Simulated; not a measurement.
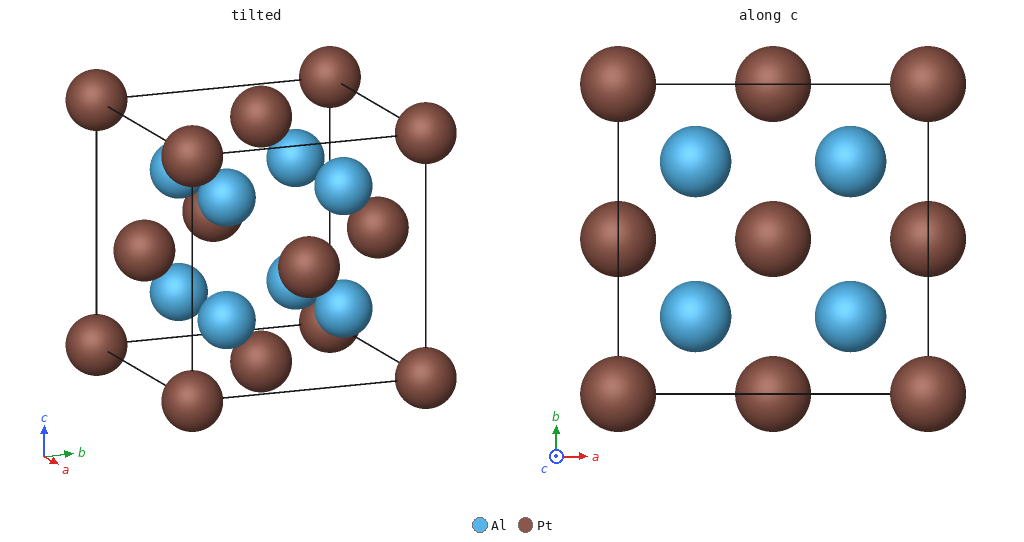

The image is a spheres-only drawing of a crystal, viewed slightly off an axis and along the c axis. Atoms at the boundary of the conventional unit cell (the box) are drawn once for each face, edge or corner they touch.

Al$_{2}$Pt, space group Fm-3m (No. 225), a = 6.19 Å, b = 6.19 Å, c = 6.19 Å, α = 90.00°, β = 90.00°, γ = 90.00°.

Calculation details: DFT PBE, scalar-relativistic, plane waves, PAW; 420 eV cutoff, k-points about 0.15 Å⁻¹ apart, Gaussian smearing of 0.1 eV, no spin polarisation.

> Is the electronic structure metallic or gapped?

No gap: in this calculation bands cross the Fermi level.

> How far is the cell from zero pressure?

The computed pressure is -11.8 GPa (stretched: it would shrink).

Its origin is a structure as deposited in the Crystallography Open Database. The cell was then strained or its atoms displaced on purpose. It was run through an electronic-structure code as a DFT input.

At this level of theory the run's own cell isn't at rest (stretched, at -12 GPa), so its distances can differ from those at equilibrium, the more so the softer the solid.

Time and hardware: the PBE single point behind this (3 atoms in its input) took 6.6 s of wall time on one thread (processor not recorded). Command: `dft run input.yaml --threads 1 --pin off --max-ram 1331MiB --backend cpu --events-out ev --progress --plain --runs-dir out`. The program was a development build.
